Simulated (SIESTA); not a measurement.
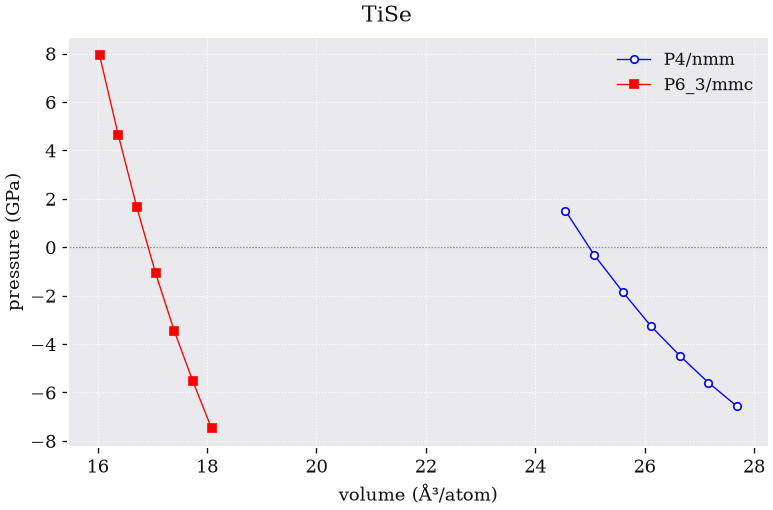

Plotted: pressure against volume, with one curve for each structure, for TiSe.

Calculation (SIESTA 5.4.2): DFT in numerical atomic orbitals with pseudopotentials, no spin polarisation; energies at scaled volumes of the given cell, shape and fractions fixed, counted from the fit's minimum, third-order Birch-Murnaghan fit. Level: LDA.

- occupations: Fermi–Dirac
- smearing width: 0.05 eV
- potentials: PseudoDojo 0.4 standard, converted to PSML, two zetas on semicore shells

Settings that differ: P4/nmm: k mesh 7×7×5; P6_3/mmc: k mesh 9×9×5.

Order the curves by fitted equilibrium volume, smallest first.

Answer. P6_3/mmc 16.919, P4/nmm 24.985 Å³/atom.

Order the curves by fitted bulk modulus, smallest first.

Answer. P4/nmm 81.4, P6_3/mmc 131.1 GPa.

Limits of the calculation: mulliken charges mean little with such far-reaching orbitals; the atomic fractions, and in a volume scan the shape, are frozen while scaling, which makes layered, chain and framework solids too stiff.

Of two timed runs behind this (LDA equation of state; inputs of 4 atoms), the shorter took 7.7 min of wall time and the longer 11 min, on one thread of Intel Xeon 6975P-C (Granite Rapids) or Intel Xeon Platinum 8488C (Sapphire Rapids). The hosts were shared, so the times are rough.
